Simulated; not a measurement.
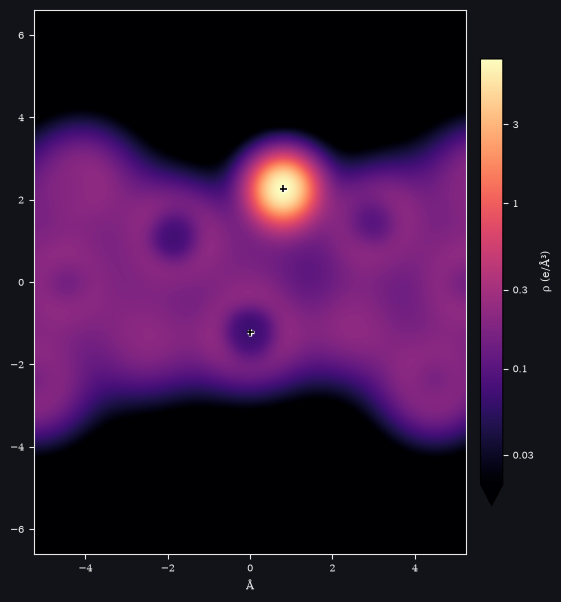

The valence electron density on a plane through atoms (crosses mark nuclei in the plane).

All numbers below come from DFT PBE, scalar-relativistic, plane waves, PAW.

Candidates:
A. Al9O (slab), a = 2.85 Å, b = 9.81 Å, c = 20.29 Å, α = 90.00°, β = 90.00°, γ = 98.37°. Relaxed with some atoms or directions held in place (force components of up to 1.1 eV/Å remain); computed without spin polarisation.
B. Ni, a = 3.21 Å, b = 3.47 Å, c = 3.87 Å, α = 90.00°, β = 90.00°, γ = 90.00°. Space group Fmmm; changed on purpose from its base cell (strain +e along x and -e along y -0.0367, strain +e along z and -e/2 along x and y +0.1000); computed pressure about 4 GPa in this cell; spin-polarised.

Which system is this?

Candidate A: Al9O on the (11̄0) plane of the calculation cell, a cut from vacuum to vacuum, which holds Al and O.

Wall times: PBE single point, 32 s; PBE relaxation (10 atoms), 43 s. They ran on one thread of Intel Xeon 6975P-C (Granite Rapids). The times give a sense of scale, and aren't a controlled comparison. The hosts were shared, so the times are rough. The program was a development build.
